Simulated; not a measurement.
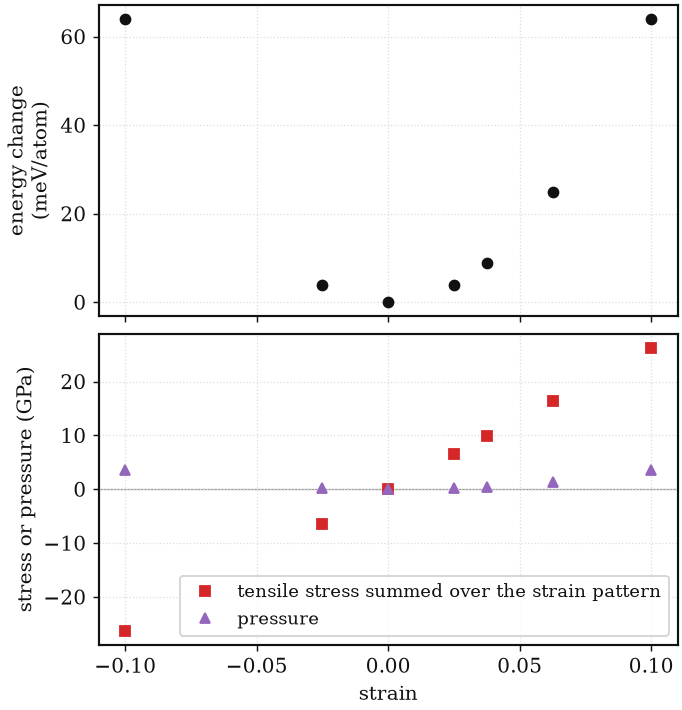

The figure shows the energy change, tensile stress summed over the strain pattern and pressure against strain for SiO₂, space group P4_2/mnm (No. 136).

Starting cell:
```xyz
6
Lattice="4.1854 0.0000 0.0000 0.0000 4.1854 0.0000 0.0000 0.0000 2.6687" Properties=species:S:1:pos:R:3 pbc="T T T"
Si    2.0927    2.0927    1.3344
Si    0.0000    0.0000    0.0000
O     2.9042    2.9042    0.0000
O     0.8115    3.3739    1.3344
O     1.2812    1.2812    0.0000
O     3.3739    0.8115    1.3344
```

Computed with an electronic-structure code: homogeneous strain of a crystal along one Voigt pattern with engineering shear, fractional coordinates fixed, by plane-wave density functional theory with PAW datasets, free energies less that of the undisturbed cell, pressure positive in compression; scalar-relativistic. Level: r2SCAN, no spin polarisation.

wave cutoff 500 eV; k mesh 6×6×8; occupations Gaussian; smearing width 0.05 eV; k shift (0, 0, 0) (mesh steps); start relaxed; strain pattern (0, 0, 0, 0, 1, 0) (xx yy zz yz xz xy with engineering shear).

The points at strain −0.075, −0.025, 0.05 and 0.1 follow from computed ones by symmetry.

The points at strain −0.0750, −0.0500, 0.0125, 0.0500, 0.0750 and 0.0875 are left out of the plot. What values does the calculation give there?

```
 strain  energy change (meV/atom)  tensile stress summed over the strain pattern (GPa)  pressure (GPa)
-0.0750                     35.87                                                -19.7           2.038
-0.0500                     15.90                                                -13.1           0.898
 0.0125                      0.99                                                  3.3           0.046
 0.0500                     15.90                                                 13.1           0.898
 0.0750                     35.87                                                 19.7           2.038
 0.0875                     48.89                                                 23.0           2.780
```

Cost: 9 of the runs behind this (r2SCAN single point; inputs of 6 atoms) took 4.7 to 6.8 s of wall time each (median 6.6 s), on 1 to 2 threads of Intel Xeon 6975P-C (Granite Rapids) or virtual AMD Turin (Zen 5). Launch command of the longest: `dft run input.yaml --threads 1 --pin off --max-ram 2560MiB --backend cpu --events-out ev --progress --plain --runs-dir out`. The hosts were shared, so the times are rough. The program was a development build.
